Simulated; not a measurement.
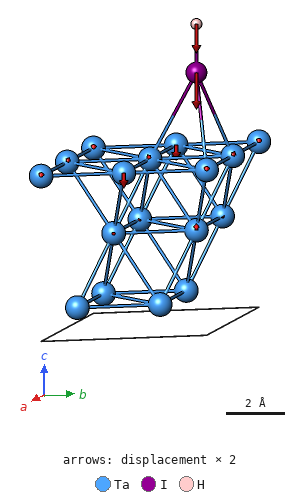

A constrained relaxation of a slab of composition Ta$_{12}$HI (cut from the Fm-3m phase). The starting structure is drawn; red arrows show the displacements, 2 times their true length.

A ball-and-stick model of the cell of the calculation, outlined in the plane, without the vacuum, seen slightly off an axis.

Case: 1 HI a cell, upright, over a hollow Ta-Ta-Ta site. The slab is the (1 1 1) face of Ta with HI on it. 4 atoms are held fixed.

Theory: DFT PBE+D3(BJ), scalar-relativistic, plane waves, PAW. Set-up: plane-wave cutoff 420 eV; k-point mesh 4 × 4 × 1; occupations gaussian; smearing width 0.1 eV; no spin polarisation; dipole correction; atoms relaxed in a fixed cell; force threshold 0.04 eV/Å; at most 100 steps.

### Describe the change and its energy.

The largest move is that of the I atom, 0.67 Å along the normal (−c). Largest moves by element: I 0.67 Å, H 0.53 Å, Ta 0.29 Å. The cell stays as it was. Some distances before and after: I–Ta 3.592 → 2.985 Å, Ta–Ta 2.976 → 2.793 Å, H–I 1.726 → 1.861 Å, Ta–Ta 2.976 → 3.083 Å. Bond angles that change, for instance: Ta–I–H 151.6° → 143.9°. After 8 accepted moves (9 points after the start) the energy has fallen by 0.234 eV per cell of the calculation. The largest force component left free by the constraints goes from 0.38 to 0.027 eV/Å. 1 step only repeated the SCF at the same geometry.

Limits of the set-up: the periodic images lie only 5.9 Å apart, so the values are limited by the cell's size.

The PBE+D3(BJ) relaxation behind this (14 atoms in its input) took 1.9 min of wall time on 4 threads of Arm Neoverse V1, with a peak memory of 1.5 GiB. The command was `dft run input.yaml --threads 4 --pin off --max-ram 10240MiB --backend cpu --events-out ev --progress --plain --runs-dir out`. The host was shared, and the program was a development build.
